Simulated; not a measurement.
Single-point calculation, with input and output: C12O (part 2 of 3)

The same run, continued: C12O (slab, 13 atoms in the cell); DFT PBE+D3(BJ), scalar-relativistic, plane waves, PAW, PAW set soft_1, spin-polarised; cutoff 420 eV, 6×8×1 k-mesh, Gaussian smearing of 0.05 eV, collinear spins. The structure derives from an entry of the Crystallography Open Database.

Geometry of the input (Å; fractional positions):
```
4.9299  0.0000  0.0000
-1.2325  3.4328  0.0000
0.0000  0.0000  22.2277
C  0.4018  0.6072  0.1800
C  0.9018  0.6072  0.1800
C  0.1626  0.6506  0.2113
C  0.6626  0.6506  0.2113
C  0.1840  0.7362  0.2739
C  0.6840  0.7362  0.2739
C  0.4447  0.7789  0.3044
C  0.9447  0.7789  0.3044
C  0.4675  0.8698  0.3699
C  0.9675  0.8698  0.3699
C  0.2272  0.9085  0.3971
C  0.7272  0.9085  0.3971
O  0.3522  1.1585  0.5096
```

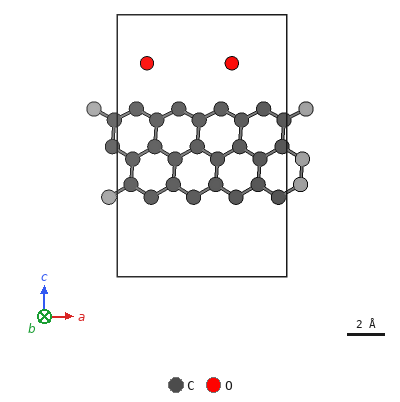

The structure as given in the input (ball-and-stick view of the 2 × 1 repeat of the cell, with the vacuum cut short, along the b axis; neighbours outside the cell are drawn fainter).

### Log, continued
```
SCF iter   1: F=—  HF=-3568.546317 eV  |F-HF|=—  |Δ(HF+E_count)|=         —  Δρ=4.40e-2 (↑3.54e-2 ↓4.40e-2)  dr2=3.94e1  dr2_m=6.59e-1  M=2.502 μB ∫|m|=3.164 μB  β_m=1.00  ethr=3.10e-3  p=0.000 e·Å  D=5.69e-9 V/Å  ΔV_dip=-0.00 eV  dr2_dipole=1.04e1  V_vac-E_F(+/−)=8.57/8.57 eV  ⟨swp⟩=7.3  Hψ=10408  notcnv=0  defer=50
efield: sawtooth ramp at fractional position 0.8248 (placed from the atoms, in the widest stretch of the axis that holds none; the zero of the levels goes with the place), width 0.0400; the density the first Hamiltonian is built on has a dipole p = 0.000 e·Å; the dipole correction subtracts the counter field D = 5.69e-9 V/Å, which shifts the + side's vacuum level by -0.00 eV against the − side's; the planar-averaged density in the ramp window peaks in size at 2.1e-7 e/Å³
preconditioner: auto → LDOS  [metal: Δε(μ)=0.019 eV  Ē_g=13.795 eV  σ=0.050 eV  W_gap=0.22  n_scr=54 (ndim 8)  ℏωp=14.1 eV  f_vac=0.579  D(μ)=6.10/eV (n_scr^D=26)]
spin=Collinear: LDOS preconditioning applied to the charge; magnetization (m = ρ↑ − ρ↓) channel mixes plain (no charge-response kernel on spin).
SCF iter   2: F=—  HF=-3564.285444 eV  |F-HF|=—  |Δ(HF+E_count)|=    4.26e0  Δρ=2.69e-2 (↑2.69e-2 ↓2.42e-2)  dr2=1.82e1  dr2_m=4.19e-2  M=2.655 μB ∫|m|=3.481 μB  β_m=0.30  ethr=3.10e-3  p=0.081 e·Å  D=3.88e-2 V/Å  ΔV_dip=-0.86 eV  dr2_dipole=4.41e0  V_vac-E_F(+/−)=7.47/8.33 eV  ⟨swp⟩=2.0  Hψ=4255  notcnv=0  defer=382  κ⁻¹=1.0e0(r=1)
SCF iter   3: F=—  HF=-3564.638942 eV  |F-HF|=—  |Δ(HF+E_count)|=   3.53e-1  Δρ=7.68e-2 (↑1.56e-2 ↓7.68e-2)  dr2=9.57e1  dr2_m=5.65e0  M=0.340 μB ∫|m|=1.462 μB  β_m=0.30  ethr=3.10e-3  p=0.231 e·Å  D=1.11e-1 V/Å  ΔV_dip=-2.47 eV  dr2_dipole=4.41e1  V_vac-E_F(+/−)=5.61/8.08 eV  ⟨swp⟩=2.8  Hψ=4117  notcnv=0  defer=400  κ⁻¹=5.4e-3(r=2)
SCF iter   4: F=—  HF=-3564.953443 eV  |F-HF|=—  |Δ(HF+E_count)|=   3.15e-1  Δρ=6.25e-2 (↑1.16e-2 ↓6.25e-2)  dr2=7.74e1  dr2_m=2.61e0  M=0.618 μB ∫|m|=1.856 μB  β_m=0.30  ethr=3.10e-3  p=0.176 e·Å  D=8.47e-2 V/Å  ΔV_dip=-1.88 eV  dr2_dipole=3.43e1  V_vac-E_F(+/−)=6.25/8.14 eV  ⟨swp⟩=2.7  Hψ=3640  notcnv=0  defer=385  κ⁻¹=2.3e-3(r=3)
SCF iter   5: F=—  HF=-3565.825833 eV  |F-HF|=—  |Δ(HF+E_count)|=   8.72e-1  Δρ=5.54e-2 (↑1.76e-2 ↓5.54e-2)  dr2=7.59e1  dr2_m=1.37e0  M=0.866 μB ∫|m|=2.244 μB  β_m=0.30  ethr=3.10e-3  p=0.179 e·Å  D=8.62e-2 V/Å  ΔV_dip=-1.92 eV  dr2_dipole=3.28e1  V_vac-E_F(+/−)=6.27/8.19 eV  ⟨swp⟩=1.0  Hψ=2145  notcnv=0  defer=384  κ⁻¹=2.0e-4(r=4)
SCF iter   6: F=—  HF=-3567.488039 eV  |F-HF|=—  |Δ(HF+E_count)|=    1.66e0  Δρ=5.11e-2 (↑2.41e-2 ↓5.11e-2)  dr2=8.45e1  dr2_m=7.19e-1  M=0.983 μB ∫|m|=2.422 μB  β_m=0.30  ethr=3.10e-3  p=0.237 e·Å  D=1.14e-1 V/Å  ΔV_dip=-2.54 eV  dr2_dipole=3.72e1  V_vac-E_F(+/−)=5.73/8.27 eV  ⟨swp⟩=1.7  Hψ=2269  notcnv=0  defer=386  κ⁻¹=6.0e-5(r=5)
SCF iter   7: F=—  HF=-3566.945375 eV  |F-HF|=—  |Δ(HF+E_count)|=   5.43e-1  Δρ=4.67e-2 (↑2.72e-2 ↓4.67e-2)  dr2=7.57e1  dr2_m=4.18e-1  M=1.000 μB ∫|m|=2.634 μB  β_m=0.30  ethr=3.10e-3  p=0.188 e·Å  D=9.04e-2 V/Å  ΔV_dip=-2.01 eV  dr2_dipole=3.18e1  V_vac-E_F(+/−)=6.21/8.22 eV  ⟨swp⟩=1.0  Hψ=2501  notcnv=0  defer=384  κ⁻¹=1.1e-5(r=6)
SCF iter   8: F=—  HF=-3566.148272 eV  |F-HF|=—  |Δ(HF+E_count)|=   7.97e-1  Δρ=4.25e-2 (↑2.86e-2 ↓4.25e-2)  dr2=6.51e1  dr2_m=2.82e-1  M=1.042 μB ∫|m|=2.786 μB  β_m=0.30  ethr=3.10e-3  p=0.130 e·Å  D=6.23e-2 V/Å  ΔV_dip=-1.38 eV  dr2_dipole=2.48e1  V_vac-E_F(+/−)=6.56/7.95 eV  ⟨swp⟩=1.6  Hψ=1827  notcnv=0  defer=382  κ⁻¹=9.5e-6(r=7)
SCF iter   9: F=—  HF=-3565.382890 eV  |F-HF|=—  |Δ(HF+E_count)|=   7.65e-1  Δρ=3.97e-2 (↑2.99e-2 ↓3.97e-2)  dr2=5.91e1  dr2_m=2.23e-1  M=1.146 μB ∫|m|=2.915 μB  β_m=0.30  ethr=3.10e-3  p=0.055 e·Å  D=2.64e-2 V/Å  ΔV_dip=-0.59 eV  dr2_dipole=2.05e1  V_vac-E_F(+/−)=6.94/7.53 eV  ⟨swp⟩=1.1  Hψ=2507  notcnv=0  defer=392  κ⁻¹=8.4e-6(r=8)
SCF iter  10: F=—  HF=-3565.896187 eV  |F-HF|=—  |Δ(HF+E_count)|=   5.13e-1  Δρ=3.84e-2 (↑3.11e-2 ↓3.84e-2)  dr2=6.14e1  dr2_m=1.19e-1  M=1.163 μB ∫|m|=2.945 μB  β_m=0.30  ethr=3.10e-3  p=0.070 e·Å  D=3.37e-2 V/Å  ΔV_dip=-0.75 eV  dr2_dipole=2.18e1  V_vac-E_F(+/−)=6.76/7.51 eV  ⟨swp⟩=1.0  Hψ=1784  notcnv=0  defer=392  κ⁻¹=7.5e-6(r=8)
SCF iter  11: F=—  HF=-3566.613304 eV  |F-HF|=—  |Δ(HF+E_count)|=   7.17e-1  Δρ=3.76e-2 (↑3.17e-2 ↓3.76e-2)  dr2=7.12e1  dr2_m=5.26e-2  M=1.169 μB ∫|m|=2.908 μB  β_m=0.30  ethr=3.10e-3  p=0.103 e·Å  D=4.96e-2 V/Å  ΔV_dip=-1.10 eV  dr2_dipole=2.88e1  V_vac-E_F(+/−)=6.45/7.55 eV  ⟨swp⟩=1.0  Hψ=2200  notcnv=0  defer=394  κ⁻¹=2.5e-4(r=8)
SCF iter  12: F=—  HF=-3578.133064 eV  |F-HF|=—  |Δ(HF+E_count)|=    1.15e1  Δρ=7.64e-2 (↑7.31e-2 ↓7.64e-2)  dr2=3.95e2  dr2_m=2.54e-1  M=-0.504 μB ∫|m|=1.629 μB  β_m=0.30  ethr=3.10e-3  p=-0.696 e·Å  D=-3.35e-1 V/Å  ΔV_dip=7.44 eV  dr2_dipole=1.66e2  V_vac-E_F(+/−)=11.70/4.25 eV  ⟨swp⟩=4.0  Hψ=5572  notcnv=0  defer=382  κ⁻¹=2.3e-6(r=8)
SCF iter  13: F=—  HF=-3564.266654 eV  |F-HF|=—  |Δ(HF+E_count)|=    1.39e1  Δρ=3.62e-2 (↑3.00e-2 ↓3.62e-2)  dr2=5.71e1  dr2_m=2.25e-1  M=1.125 μB ∫|m|=2.904 μB  β_m=1.00  ethr=3.10e-3  p=-0.039 e·Å  D=-1.86e-2 V/Å  ΔV_dip=0.41 eV  dr2_dipole=2.04e1  V_vac-E_F(+/−)=7.29/6.87 eV  ⟨swp⟩=3.0  Hψ=4471  notcnv=0  defer=404  κ⁻¹=1.1e-6(r=8)
SCF iter  14: F=—  HF=-3563.458941 eV  |F-HF|=—  |Δ(HF+E_count)|=   8.08e-1  Δρ=3.14e-2 (↑3.14e-2 ↓3.12e-2)  dr2=4.55e1  dr2_m=8.39e-2  M=1.125 μB ∫|m|=3.034 μB  β_m=1.00  ethr=3.10e-3  p=-0.111 e·Å  D=-5.36e-2 V/Å  ΔV_dip=1.19 eV  dr2_dipole=1.29e1  V_vac-E_F(+/−)=7.83/6.64 eV  ⟨swp⟩=2.3  Hψ=3001  notcnv=0  defer=391  κ⁻¹=1.1e-6(r=8)
SCF iter  15: F=—  HF=-3564.437313 eV  |F-HF|=—  |Δ(HF+E_count)|=   9.78e-1  Δρ=3.17e-2 (↑3.17e-2 ↓3.14e-2)  dr2=5.01e1  dr2_m=3.84e-3  M=1.143 μB ∫|m|=2.999 μB  β_m=0.30  ethr=3.10e-3  p=-0.065 e·Å  D=-3.10e-2 V/Å  ΔV_dip=0.69 eV  dr2_dipole=1.56e1  V_vac-E_F(+/−)=7.25/6.57 eV  ⟨swp⟩=2.0  Hψ=2532  notcnv=0  defer=391  κ⁻¹=2.5e-6(r=8)
SCF iter  16: F=—  HF=-3564.479870 eV  |F-HF|=—  |Δ(HF+E_count)|=   4.26e-2  Δρ=3.15e-2 (↑3.15e-2 ↓3.13e-2)  dr2=5.04e1  dr2_m=1.77e-3  M=1.166 μB ∫|m|=2.978 μB  β_m=0.30  ethr=3.10e-3  p=-0.055 e·Å  D=-2.65e-2 V/Å  ΔV_dip=0.59 eV  dr2_dipole=1.61e1  V_vac-E_F(+/−)=7.27/6.68 eV  ⟨swp⟩=1.0  Hψ=1988  notcnv=0  defer=392  κ⁻¹=2.6e-6(r=8)
SCF iter  17: F=—  HF=-3564.953025 eV  |F-HF|=—  |Δ(HF+E_count)|=   4.73e-1  Δρ=3.20e-2 (↑3.20e-2 ↓3.20e-2)  dr2=5.40e1  dr2_m=1.70e-3  M=1.221 μB ∫|m|=2.981 μB  β_m=0.30  ethr=3.10e-3  p=-0.020 e·Å  D=-9.79e-3 V/Å  ΔV_dip=0.22 eV  dr2_dipole=1.80e1  V_vac-E_F(+/−)=7.19/6.97 eV  ⟨swp⟩=1.0  Hψ=1740  notcnv=0  defer=392  κ⁻¹=1.3e-6(r=8)
SCF iter  18: F=—  HF=-3564.853521 eV  |F-HF|=—  |Δ(HF+E_count)|=   9.95e-2  Δρ=3.20e-2 (↑3.15e-2 ↓3.20e-2)  dr2=5.43e1  dr2_m=2.54e-3  M=1.242 μB ∫|m|=2.997 μB  β_m=1.00  ethr=3.10e-3  p=-0.029 e·Å  D=-1.41e-2 V/Å  ΔV_dip=0.31 eV  dr2_dipole=1.86e1  V_vac-E_F(+/−)=7.26/6.95 eV  ⟨swp⟩=1.0  Hψ=2550  notcnv=0  defer=390  κ⁻¹=1.3e-6(r=8)
SCF iter  19: F=—  HF=-3564.701861 eV  |F-HF|=—  |Δ(HF+E_count)|=   1.52e-1  Δρ=3.21e-2 (↑3.11e-2 ↓3.21e-2)  dr2=5.46e1  dr2_m=3.06e-3  M=1.255 μB ∫|m|=3.023 μB  β_m=1.00  ethr=3.10e-3  p=-0.032 e·Å  D=-1.54e-2 V/Å  ΔV_dip=0.34 eV  dr2_dipole=1.91e1  V_vac-E_F(+/−)=7.40/7.05 eV  ⟨swp⟩=1.0  Hψ=1742  notcnv=0  defer=390  κ⁻¹=2.0e-6(r=8)
SCF iter  20: F=—  HF=-3565.654071 eV  |F-HF|=—  |Δ(HF+E_count)|=   9.52e-1  Δρ=3.32e-2 (↑3.22e-2 ↓3.32e-2)  dr2=6.02e1  dr2_m=9.74e-3  M=1.316 μB ∫|m|=3.105 μB  β_m=1.00  ethr=3.10e-3  p=0.013 e·Å  D=6.15e-3 V/Å  ΔV_dip=-0.14 eV  dr2_dipole=2.16e1  V_vac-E_F(+/−)=6.97/7.10 eV  ⟨swp⟩=1.0  Hψ=1742  notcnv=0  defer=390  κ⁻¹=6.1e-7(r=8)
SCF iter  21: F=—  HF=-3565.226085 eV  |F-HF|=—  |Δ(HF+E_count)|=   4.28e-1  Δρ=3.33e-2 (↑3.24e-2 ↓3.33e-2)  dr2=5.68e1  dr2_m=3.21e-3  M=1.285 μB ∫|m|=3.153 μB  β_m=1.00  ethr=3.10e-3  p=-0.039 e·Å  D=-1.86e-2 V/Å  ΔV_dip=0.41 eV  dr2_dipole=1.90e1  V_vac-E_F(+/−)=7.16/6.74 eV  ⟨swp⟩=1.5  Hψ=2573  notcnv=0  defer=390  κ⁻¹=4.0e-4(r=8)
SCF iter  22: F=—  HF=-3596.919802 eV  |F-HF|=—  |Δ(HF+E_count)|=    3.17e1  Δρ=8.19e-2 (↑7.62e-2 ↓8.19e-2)  dr2=3.18e2  dr2_m=5.20e-1  M=0.299 μB ∫|m|=1.384 μB  β_m=0.30  ethr=3.10e-3  p=-1.023 e·Å  D=-4.92e-1 V/Å  ΔV_dip=10.94 eV  dr2_dipole=1.01e2  V_vac-E_F(+/−)=15.66/4.72 eV  ⟨swp⟩=7.1  Hψ=7142  notcnv=0  defer=435  κ⁻¹=3.8e-6(r=8)
SCF iter  23: F=—  HF=-3562.313936 eV  |F-HF|=—  |Δ(HF+E_count)|=    3.46e1  Δρ=2.75e-2 (↑2.07e-2 ↓2.75e-2)  dr2=1.86e1  dr2_m=2.17e-1  M=1.608 μB ∫|m|=2.861 μB  β_m=0.30  ethr=3.10e-3  p=-0.197 e·Å  D=-9.50e-2 V/Å  ΔV_dip=2.11 eV  dr2_dipole=2.77e-1  V_vac-E_F(+/−)=8.49/6.38 eV  ⟨swp⟩=3.7  Hψ=4876  notcnv=0  defer=410  κ⁻¹=1.5e-6(r=8)
SCF iter  24: F=—  HF=-3562.619772 eV  |F-HF|=—  |Δ(HF+E_count)|=   3.06e-1  Δρ=4.23e-2 (↑3.93e-2 ↓4.23e-2)  dr2=7.63e1  dr2_m=1.73e-1  M=1.013 μB ∫|m|=2.458 μB  β_m=1.00  ethr=3.10e-3  p=-0.254 e·Å  D=-1.22e-1 V/Å  ΔV_dip=2.71 eV  dr2_dipole=2.25e1  V_vac-E_F(+/−)=8.66/5.95 eV  ⟨swp⟩=1.6  Hψ=2636  notcnv=0  defer=385  κ⁻¹=1.9e-6(r=8)
SCF iter  25: F=—  HF=-3561.976984 eV  |F-HF|=—  |Δ(HF+E_count)|=   6.43e-1  Δρ=2.53e-2 (↑2.53e-2 ↓1.49e-2)  dr2=9.97e0  dr2_m=4.78e-1  M=0.534 μB ∫|m|=2.696 μB  β_m=0.30  ethr=3.10e-3  p=-0.198 e·Å  D=-9.53e-2 V/Å  ΔV_dip=2.12 eV  dr2_dipole=2.17e0  V_vac-E_F(+/−)=8.58/6.46 eV  ⟨swp⟩=2.0  Hψ=2109  notcnv=0  defer=385  κ⁻¹=1.9e-6(r=8)
SCF iter  26: F=—  HF=-3562.207921 eV  |F-HF|=—  |Δ(HF+E_count)|=   2.31e-1  Δρ=2.63e-2 (↑2.63e-2 ↓1.52e-2)  dr2=1.14e1  dr2_m=4.41e-1  M=0.298 μB ∫|m|=2.714 μB  β_m=1.00  ethr=3.10e-3  p=-0.208 e·Å  D=-1.00e-1 V/Å  ΔV_dip=2.23 eV  dr2_dipole=2.66e0  V_vac-E_F(+/−)=8.63/6.40 eV  ⟨swp⟩=1.1  Hψ=2512  notcnv=0  defer=383  κ⁻¹=2.6e-6(r=8)
SCF iter  27: F=—  HF=-3562.392195 eV  |F-HF|=—  |Δ(HF+E_count)|=   1.84e-1  Δρ=2.64e-2 (↑2.64e-2 ↓1.31e-2)  dr2=9.25e0  dr2_m=5.66e-1  M=-0.288 μB ∫|m|=3.170 μB  β_m=1.00  ethr=3.10e-3  p=-0.192 e·Å  D=-9.24e-2 V/Å  ΔV_dip=2.05 eV  dr2_dipole=2.00e0  V_vac-E_F(+/−)=8.57/6.52 eV  ⟨swp⟩=2.0  Hψ=3165  notcnv=0  defer=383  κ⁻¹=1.9e-5(r=8)
SCF iter  28: F=—  HF=-3562.459916 eV  |F-HF|=—  |Δ(HF+E_count)|=   6.77e-2  Δρ=2.42e-2 (↑2.42e-2 ↓1.30e-2)  dr2=9.58e0  dr2_m=3.65e-1  M=-0.830 μB ∫|m|=3.433 μB  β_m=1.00  ethr=3.10e-3  p=-0.155 e·Å  D=-7.45e-2 V/Å  ΔV_dip=1.66 eV  dr2_dipole=2.51e0  V_vac-E_F(+/−)=8.18/6.52 eV  ⟨swp⟩=2.0  Hψ=3884  notcnv=0  defer=384  κ⁻¹=2.2e-5(r=8)
SCF iter  29: F=—  HF=-3562.406389 eV  |F-HF|=—  |Δ(HF+E_count)|=   5.35e-2  Δρ=1.56e-2 (↑1.56e-2 ↓1.30e-2)  dr2=4.66e0  dr2_m=1.15e-1  M=-0.864 μB ∫|m|=3.682 μB  β_m=1.20  ethr=3.10e-3  p=-0.115 e·Å  D=-5.52e-2 V/Å  ΔV_dip=1.23 eV  dr2_dipole=1.16e0  V_vac-E_F(+/−)=7.82/6.59 eV  ⟨swp⟩=1.6  Hψ=2158  notcnv=0  defer=384
Mixer restart at iter 29: flushing history
spin-set hold released at iteration 29 (site moments' squared step at or under half its running peak, from the soft ceiling on): the magnetisation degrees of freedom join the quasi-Newton model from the next iteration; the mixer history was flushed
SCF iter  30: F=—  HF=-3562.308852 eV  |F-HF|=—  |Δ(HF+E_count)|=   9.75e-2  Δρ=9.12e-3 (↑7.81e-3 ↓9.12e-3)  dr2=9.76e-1  dr2_m=7.77e-2  M=-0.658 μB ∫|m|=4.171 μB  β_m=0.44  ethr=3.10e-3  p=-0.081 e·Å  D=-3.90e-2 V/Å  ΔV_dip=0.87 eV  dr2_dipole=1.79e-1  V_vac-E_F(+/−)=7.39/6.53 eV  ⟨swp⟩=1.9  Hψ=2197  notcnv=0  defer=386
density mixer auto → msr1: a metal under ldos (density of states about μ 1.27 of a free-electron gas's, 54 screened modes)
SCF iter  31: F=—  HF=-3562.559162 eV  |F-HF|=—  |Δ(HF+E_count)|=   2.50e-1  Δρ=1.65e-2 (↑1.65e-2 ↓8.57e-3)  dr2=2.31e0  dr2_m=4.23e-1  M=0.310 μB ∫|m|=4.511 μB  β_m=0.72  ethr=1.81e-3  p=-0.063 e·Å  D=-3.04e-2 V/Å  ΔV_dip=0.68 eV  dr2_dipole=9.60e-1  V_vac-E_F(+/−)=7.12/6.45 eV  ⟨swp⟩=2.1  Hψ=3266  notcnv=0  defer=390  recentre
SCF iter  32: F=—  HF=-3562.694362 eV  |F-HF|=—  |Δ(HF+E_count)|=   1.35e-1  Δρ=1.11e-2 (↑1.11e-2 ↓1.09e-2)  dr2=2.82e0  dr2_m=2.43e-1  M=0.477 μB ∫|m|=4.616 μB  β_m=0.86  ethr=1.81e-3  p=-0.106 e·Å  D=-5.10e-2 V/Å  ΔV_dip=1.13 eV  dr2_dipole=1.21e0  V_vac-E_F(+/−)=7.42/6.29 eV  ⟨swp⟩=1.9  Hψ=2151  notcnv=0  defer=384
```

Time and hardware: the PBE+D3(BJ) single point behind this (13 atoms in its input) needed 1.8 min of wall time on 2 threads of Intel Xeon Platinum 8488C (Sapphire Rapids), with a peak memory of 0.98 GiB. Command: `dft run input.yaml --threads 2 --pin off --max-ram 6144MiB --backend cpu --events-out ev --progress --plain --runs-dir out`. The host was shared, so the time is rough. The program was a development build.
